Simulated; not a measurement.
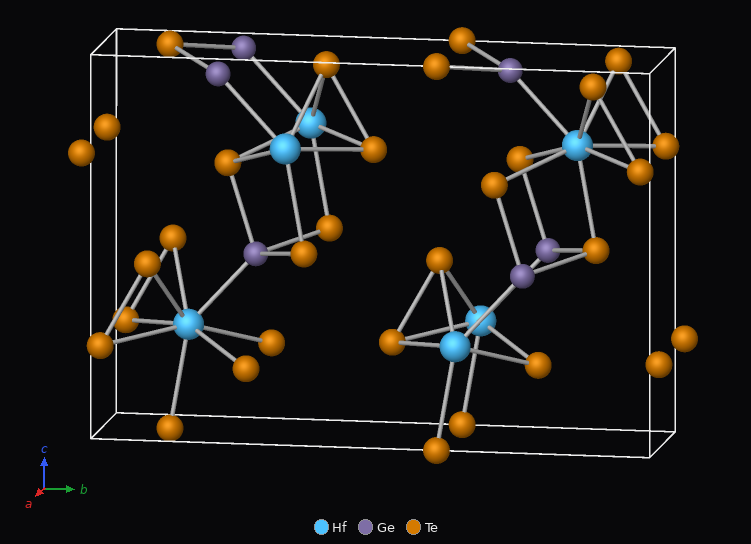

Ball-and-stick representation of a periodic structure, projected slightly off an axis. The conventional unit cell is drawn as a box.

The composition is HfGeTe4.

What surrounds each Ge atom?

Each Ge has three Te and one Hf.

Give the coordination environment of Hf.

Seven Te and one Ge.

How do the bonded atoms link up through the crystal?

The contacts within bonding distance build HfGeTe4 layers parallel to (010).

Note that this is a measured structure from the Crystallography Open Database, scaled to 101.8 % of the listed volume, and that it hasn't been relaxed. It was the input of a calculation with the program.

Run time: the run behind this (12 atoms in its input) took 5.1 min on one thread (processor not recorded). The program was a development build.
